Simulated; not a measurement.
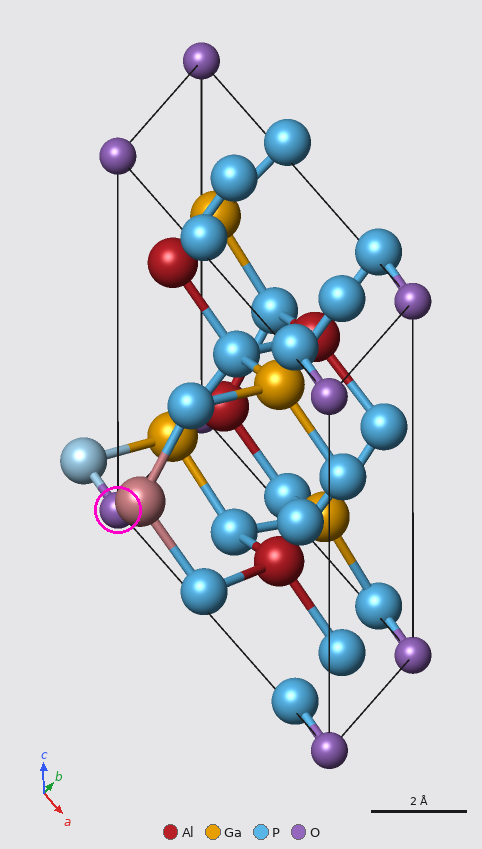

This ball-and-stick model is shown slightly off an axis. Thin lines show the simulation cell, with boundary atoms drawn in all their periodic places. The neighbours of the ringed atom that lie outside the box are added in fainter colours.

Edges and angles: a = 7.787 Å, b = 7.787 Å, c = 7.787 Å, α = 90.08°, β = 119.95°, γ = 119.95°.

Sticks mark Al–O up to 2.43 Å, Al–P up to 2.96 Å, Ga–P up to 2.98 Å, O–P up to 2.01 Å (cut-off distances).

The composition is Al$_{4}$Ga$_{4}$P$_{8}$O.

Q: What lies around Ga?

A: Each Ga has four P in a distorted tetrahedral arrangement at about 2.3 to 2.4 Å.

Q: Does the bonding give isolated units, chains, sheets or a framework?

A: The bonds build a three-dimensional framework.

Origin of the cell: a structure listed in the Materials Project, repeated into a supercell with a point defect put in. Later steps of the study changed the cell or its atoms. The atoms were relaxed in a fixed cell with DFT PBE, scalar-relativistic, plane waves, PAW.

Run time: a run of the PBE relaxation behind this (17 atoms in its input) took 7.6 min (wall time) on 4 threads of AMD EPYC 7R43 (Zen 3), with a peak memory of 1.3 GiB. The host was shared with other jobs. The program was a development build.
